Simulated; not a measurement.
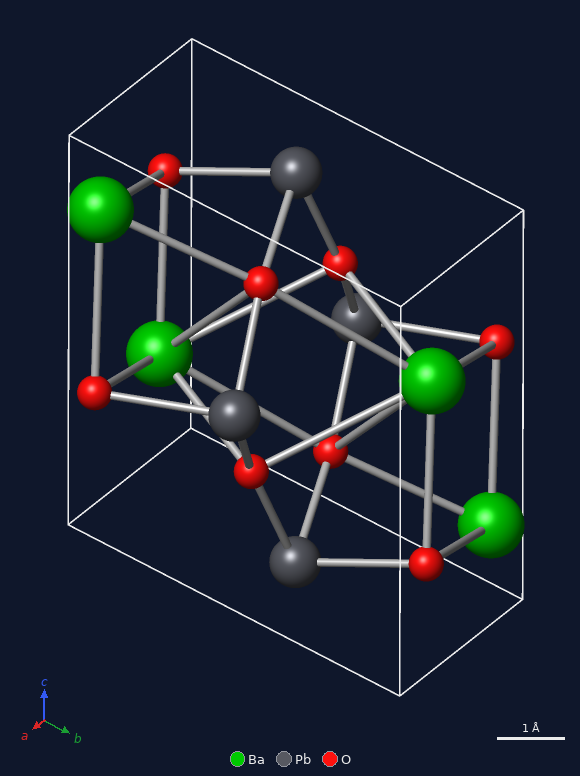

Ball-and-stick representation of a periodic structure, projected slightly off an axis. Thin lines show the simulation cell, with boundary atoms drawn in all their periodic places.

Full input:
```yaml
crystal:
  lattice:
    - [-3.0230570602, 4.2678844138, 3.05892452]
    - [3.0230570602, -4.2678844138, 3.05892452]
    - [3.0230570602, 4.2678844138, -3.05892452]
  atoms:
    - { symbol: Ba, position: [0.2453060446, 0.9953060446, 0.25] }
    - { symbol: Ba, position: [0.7546939554, 0.0046939554, 0.75] }
    - { symbol: Pb, position: [0.5, 0.5, 0.0] }
    - { symbol: Pb, position: [0.0, 0.5, 0.5] }
    - { symbol: O, position: [0.2139417862, 0.5, 0.2139417862] }
    - { symbol: O, position: [0.7860582138, 0.0, 0.2860582138] }
    - { symbol: O, position: [0.7860582138, 0.5, 0.7860582138] }
    - { symbol: O, position: [0.2139417862, 0.0, 0.7139417862] }
    - { symbol: O, position: [0.685174614, 0.435174614, 0.25] }
    - { symbol: O, position: [0.314825386, 0.564825386, 0.75] }
  host: atoms
kpoints:
  mp_grid: { grid: [4, 4, 4] }
  band_path:
    path:
      - [0.0, 0.0, 0.0]
      - [0.5, -0.5, 0.5]
      - [0.3754317264, -0.3754317264, 0.6245682736]
      - [-0.3754317264, 0.3754317264, 0.3754317264]
      - [0.3784257859, 0.3784257859, -0.3784257859]
      - [0.6215742141, -0.3784257859, 0.3784257859]
      - [0.0, 0.5, 0.0]
      - [0.25, 0.25, 0.25]
      - [0.5, 0.0, 0.0]
      - [-0.015625, 0.015625, -0.015625]
    npoints: 1
hamiltonian:
  xc:
    exchange: pbe
    correlation: pbe
    exx: { coeff: inverse_dielectric }
scf:
  occupations: { method: fixed }
  n_extra_bands: 6
output:
  forces: true
  stress: true
  eigenvalues: true
```
Run as:
```sh
dft run input.yaml --threads 4 --pin off --max-ram 7372MiB --backend cpu --events-out ev --progress --plain --runs-dir out
```

Calculation details: DFT, dielectric-dependent PBE0 (fraction 1/eps_inf of PBE), plane waves, PAW; plane waves up to 420 eV, k-grid 4×4×4, no spin polarisation.

Is the electronic structure metallic or gapped?

A semiconductor at this level, with a gap of 0.61 eV, direct.

Give the pressure and its sign.

The computed pressure is 1.0 GPa (compressed: it would expand).

Its origin is a structure as deposited in the Crystallography Open Database. Earlier steps of the study may have refined or changed the cell and positions. It was run through an electronic-structure code as a DFT input.

Timing: the run behind this (10 atoms in its input) took 5.8 min of wall time on 4 threads of Arm Neoverse V2, with a peak memory of 3.7 GiB. The machine was shared with other jobs. The program was a development build.
